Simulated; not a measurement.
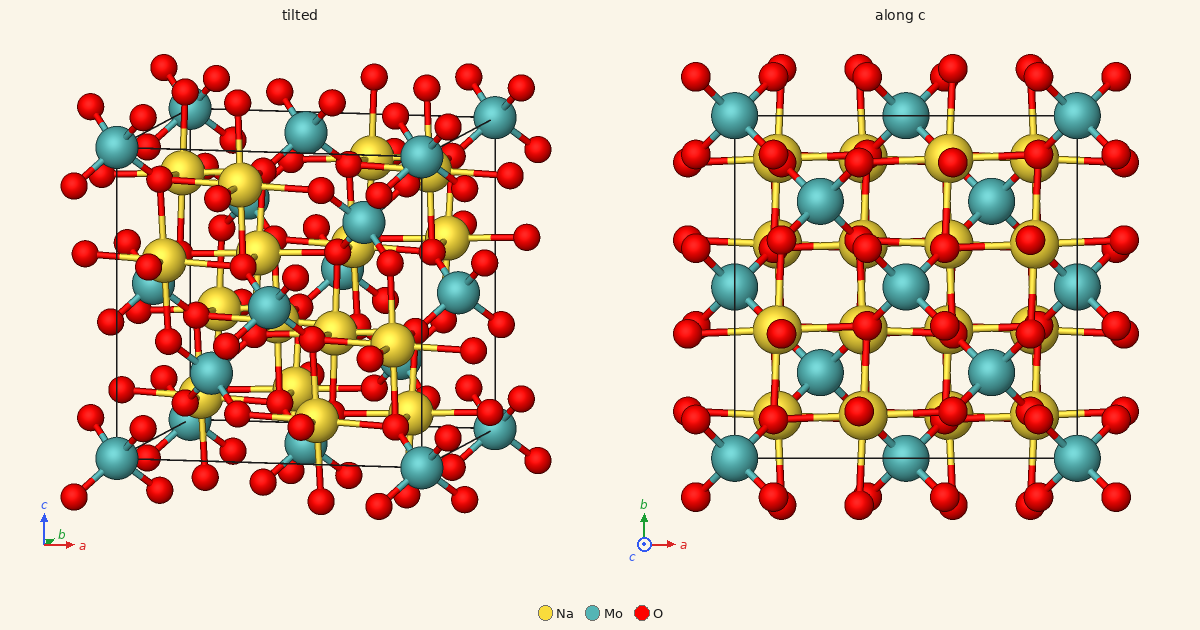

Drawn in the ball-and-stick manner and seen slightly off an axis and along the c axis. The parallelepiped is the conventional unit cell. A few atoms beyond the faces are included.

Edges and angles: a = 9.03 Å, b = 9.03 Å, c = 9.03 Å, α = 90.00°, β = 90.00°, γ = 90.00°.

The composition is Na$_{2}$MoO$_{4}$.

**What are the crystal system and the lattice centring?**

Face-centred cubic.

**Space group?**

Fd-3m (No. 227), with Na on 16d, Mo on 8a and O on 32e.

**Which known structure type is this?**

Spinel.

**What is Na bonded to?**

Six O in a distorted octahedral arrangement at about 2.4 Å.

The initial geometry was a structure listed in the Materials Project. Earlier steps of the study may have refined or changed the cell and positions. It was the input of a calculation with the program.

At this level of theory the cell isn't at rest (compressed, at 5 GPa), so its distances can differ from those at equilibrium, the more so the softer the solid.

Run time: a run of the calculation behind this (14 atoms in its input) took 5.8 s of wall time on one thread of Intel Xeon 6975P-C (Granite Rapids), with a peak memory of 0.57 GiB. The host was shared, and the program was a development build.
